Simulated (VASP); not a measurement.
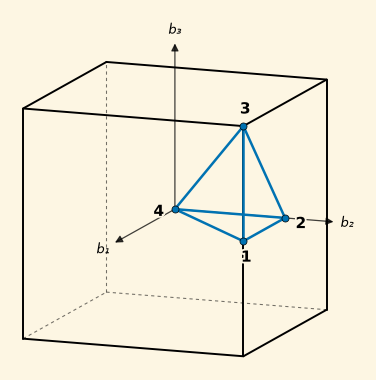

The first Brillouin zone of a simple cubic lattice (cP; extended symbol cP2) is drawn with its special points numbered. Crystal: BaFeO3, the end point of a relaxation with VASP Kohn-Sham DFT of a periodic cell, r2SCAN, VASP PAW PBE potentials, recommended in VASP 6.6.1. All values are computed from the atomic coordinates in the standard setting (tolerance 0.002 Å).

a = 3.955 Å, b = 3.955 Å, c = 3.955 Å, α = 90.00°, β = 90.00°, γ = 90.00°.

Labels and path follow the convention of Hinuma et al. (2017), as computed by seekpath; the arrows show the directions of the reciprocal primitive vectors b₁, b₂, b₃, in which coordinates are given.

**Give the label and coordinates of each numbered point.**

```json
{"no.": "1", "label": "M", "coordinates": "(1/2, 1/2, 0)"}
{"no.": "2", "label": "X", "coordinates": "(0, 1/2, 0)"}
{"no.": "3", "label": "R", "coordinates": "(1/2, 1/2, 1/2)"}
{"no.": "4", "label": "Γ", "coordinates": "(0, 0, 0)"}
```

Cost: the r2SCAN cell relaxation behind this (5 atoms in its input) took 6.1 min on one MPI rank of AMD EPYC 7R43 (Zen 3). Launch command: `mpirun -np 1 vasp_std > vasp.out`. The host was shared with other jobs.
